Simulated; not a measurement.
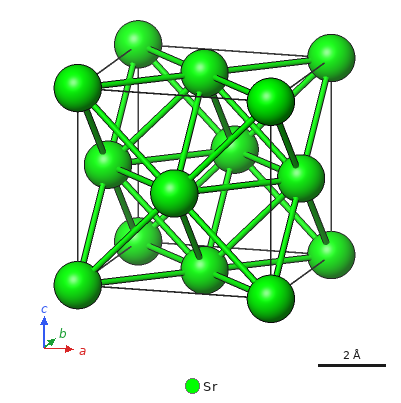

The figure gives a ball-and-stick picture of the atoms, viewed slightly off an axis. The conventional unit cell is outlined; an atom on or near a face, edge or corner is repeated at each equivalent position.

How many atoms does the cell contain?

Answer. 4 (strontium), counting shared atoms by their share.

State the lattice type.

Answer. Face-centred cubic.

Which of the 230 space groups is it?

Answer. Fm-3m (No. 225), with Sr on 4a.

What is the name of this structure type?

Answer. Face-centred cubic (Cu type).

Is the bonded network molecular, chain-like, layered or three-dimensional?

Answer. The bonds build a three-dimensional framework.

The cell started as a structure as deposited in the Crystallography Open Database. Earlier steps of the study may have refined or changed the cell and positions. A calculation with the program used it as input.

Timing: the run behind this took 5.2 s (wall time) on one thread (processor not recorded). The program was a development build.
